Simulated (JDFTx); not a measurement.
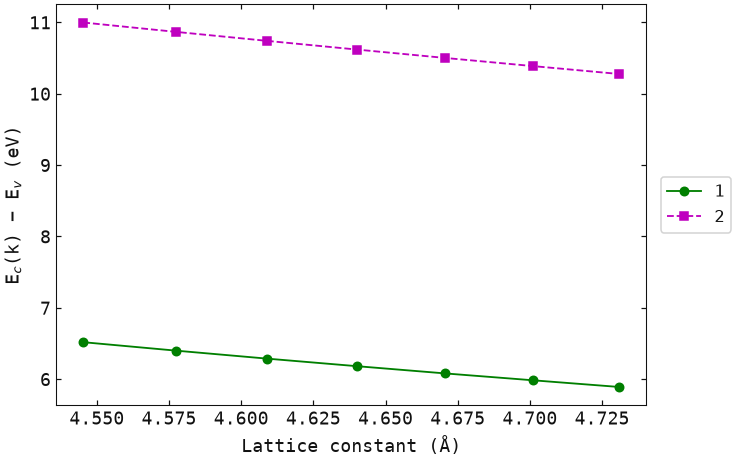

Lowest conduction level at each named k point, counted from the valence-band top at Γ. The curves are numbered.

System: rocksalt NaF, space group Fm-3m, 2 atoms in the primitive cell. The cell is scaled uniformly. Level of theory: PBEsol, PseudoDojo-SR-PBEsol-0.4.1-standard with smoothed tails, no spin polarisation, no spin-orbit coupling, 10×10×10 k mesh, 1197 eV cutoff; code JDFTx 1.7.0 (patched build).

**Which curve belongs to which k point: L and Γ?**

1 is Γ; 2 is L. Γ falls by 0.63 eV and L falls by 0.72 eV.

**Which of these conduction levels is lowest, and does that change?**

The lowest is the one at Γ, over the whole range, so among these points the gap stays direct.

LDA, GGA and most meta-GGA functionals understate gaps.

Time and hardware: 6 timed runs behind this (inputs of 2 atoms) took 26 to 28 s of wall time each (median 27 s), on one thread of Intel Xeon 6975P-C (Granite Rapids). The hosts were shared with other jobs, which can slow a run.
